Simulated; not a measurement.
System: TiO₂ (space group C2/m).

Method: plane-wave DFT, no spin polarisation; energies at scaled volumes of the given cell, shape and fractions fixed, counted from the fit's minimum, third-order Birch-Murnaghan fit. All runs: no spin polarisation.

| setting | value |
| --- | --- |
| k mesh | 8×8×4 |
| occupations | Fermi–Dirac |
| smearing width | 0.05 eV |

Settings that differ: r2SCAN + D4: density cutoff 2000 eV, wave cutoff 500 eV, potentials built-in PAW; PBE: density cutoff 5010 eV, wave cutoff 1250 eV, potentials PseudoDojo stringent.

Predict the pressure against volume, with one curve for each functional. The cases: r2SCAN + D4; PBE.

The fitted equilibrium volumes, smallest first, are r2SCAN + D4 11.823, PBE 12.133 Å³/atom. The fitted bulk moduli, smallest first, are PBE 196.0, r2SCAN + D4 217.5 GPa. For r2SCAN + D4, the pressure falls from 6.56 GPa at volume 11.49 Å³/atom to −16.45 GPa at 12.96 Å³/atom, and changes sign near 11.83 Å³/atom. For PBE, the pressure falls from 11.94 GPa at volume 11.49 Å³/atom to −8.31 GPa at 12.71 Å³/atom, and changes sign near 12.14 Å³/atom.

r2SCAN + D4:
| volume (Å³/atom) | pressure (GPa) |
| --- | --- |
| 11.49 | 6.56 |
| 11.74 | 1.63 |
| 11.98 | −2.80 |
| 12.23 | −6.78 |
| 12.47 | −10.36 |
| 12.71 | −13.57 |
| 12.96 | −16.45 |

PBE:
| volume (Å³/atom) | pressure (GPa) |
| --- | --- |
| 11.49 | 11.94 |
| 11.74 | 7.00 |
| 11.98 | 2.55 |
| 12.23 | −1.46 |
| 12.47 | −5.06 |
| 12.71 | −8.31 |

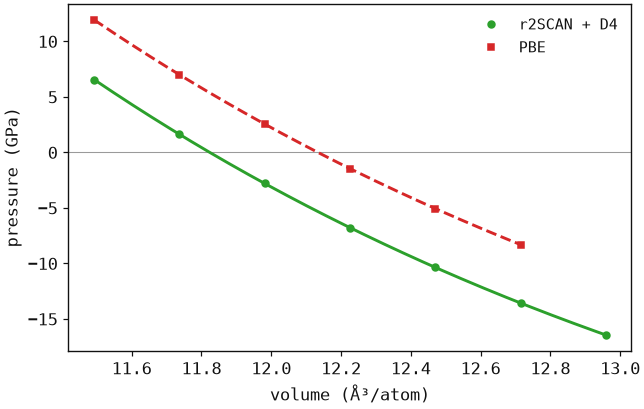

Caveats: the atomic fractions, and in a volume scan the shape, are frozen while scaling, which makes layered, chain and framework solids too stiff.

Wall times with 12 atoms in the input: PBE single point (6 runs), 54 to 61 s each; r2SCAN+D4 single point (7 runs), 51 to 74 s each; PBE equation of state, 5.6 min; r2SCAN+D4 equation of state, 7.1 min. They ran on 2 threads of Arm Neoverse V1 or Intel Xeon 6975P-C (Granite Rapids). Each time covers all that its run computed. The hosts were shared, and the program was a development build.
